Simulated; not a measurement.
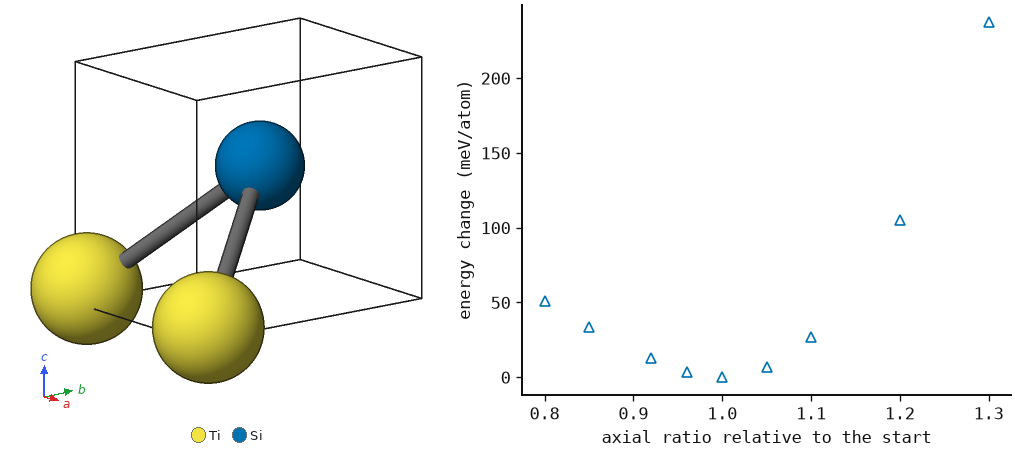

The plot gives the computed energy change against relative axial ratio for TiSi, space group Cmmm (No. 65). The cell is drawn beside the plot.

Starting cell:
```
CELL_PARAMETERS angstrom
3.79316 0.00000 0.00000
0.00000 1.80285 2.06599
0.00000 -1.80285 2.06599
ATOMIC_POSITIONS crystal
Ti 0.00000 0.05073 0.05073
Si 0.50000 0.55077 0.55077
```

How it was computed, with an electronic-structure code: deformation of a crystal at fixed volume, lengths along the axis scaled against those across it, fractional coordinates fixed, by plane-wave density functional theory with PAW datasets, free energies less that of the undisturbed cell, pressure positive in compression; scalar-relativistic. Level: PBEsol, no spin polarisation.

- wave cutoff: 420 eV
- k mesh: 18×24×24
- occupations: Gaussian
- smearing width: 0.15 eV
- k shift: (0, 0, 0) (mesh steps)
- start: relaxed
- path: axial
- axis direction: (0, 0, 1) (Cartesian unit vector)

From this curve and the settings, what does the calculation give for the pressure at the same points?

The pressure rises from −1.6 GPa at relative axial ratio 0.80 to 13.9 GPa at 1.30, and changes sign near 1.00.

| axial ratio relative to the start | pressure (GPa) |
| --- | --- |
| 0.80 | −1.6 |
| 0.85 | −1.6 |
| 0.92 | −1.2 |
| 0.96 | −0.7 |
| 1.00 | 0.0 |
| 1.05 | 1.4 |
| 1.10 | 3.2 |
| 1.20 | 7.9 |
| 1.30 | 13.9 |

Limits of the calculation: the atomic fractions, and in a volume scan the shape, are frozen while scaling, which makes layered, chain and framework solids too stiff.

Run times: 9 of the runs behind this (PBEsol single point; inputs of 2 atoms) needed 31 to 44 s of wall time each (median 32 s), on one thread of Intel Xeon Platinum 8488C (Sapphire Rapids). Launch command: `dft run input.yaml --threads 1 --pin off --max-ram 2560MiB --backend cpu --events-out ev --progress --plain --runs-dir out`. The hosts were shared with other jobs. The program was a development build.
